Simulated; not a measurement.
Start from this file.

```xyz
6
Lattice="3.7461 0.0000 0.0000 0.0000 3.8692 0.0000 0.0000 0.0000 5.2392" Properties=species:S:1:pos:R:3 pbc="T T T"
Co    0.0000    0.0000    0.0000
Si    0.0000    1.9346    1.2883
Si    0.0000    1.9346    3.9510
Co    1.8731    1.9346    2.6196
Si    1.8731    0.0000    3.9079
Si    1.8731    0.0000    1.3313
```

**Summarise the structure in words.**

Composition: CoSi2. Space group Immm (No. 71), lattice body-centred orthorhombic. Cell content 2 Co, 4 Si; Z = 2. About every Co there are eight Si in a cubic arrangement at 2.30 to 2.32 Å. Si is coordinated by four Co in a tetrahedral arrangement at 2.30 to 2.32 Å. The bonds build a three-dimensional framework.

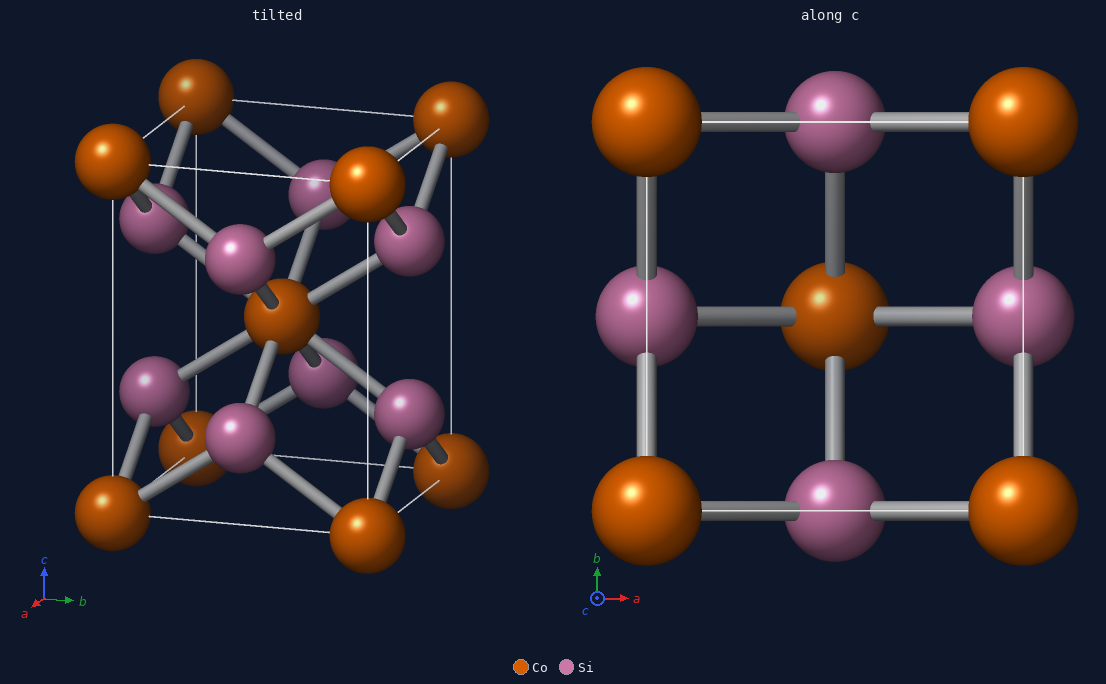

A ball-and-stick rendering, viewed slightly off an axis and along the c axis. The frame is the conventional unit cell; atoms at its boundary are shown with their periodic copies.

Starting structure: a structure as deposited in the Crystallography Open Database. It was relaxed with DFT PBEsol, scalar-relativistic, plane waves, PAW under a constraint or pressure on the cell, so some stress remains.

The PBEsol cell relaxation behind this (6 atoms in its input) took 63 s of wall time on one thread (processor not recorded). The program was a development build.
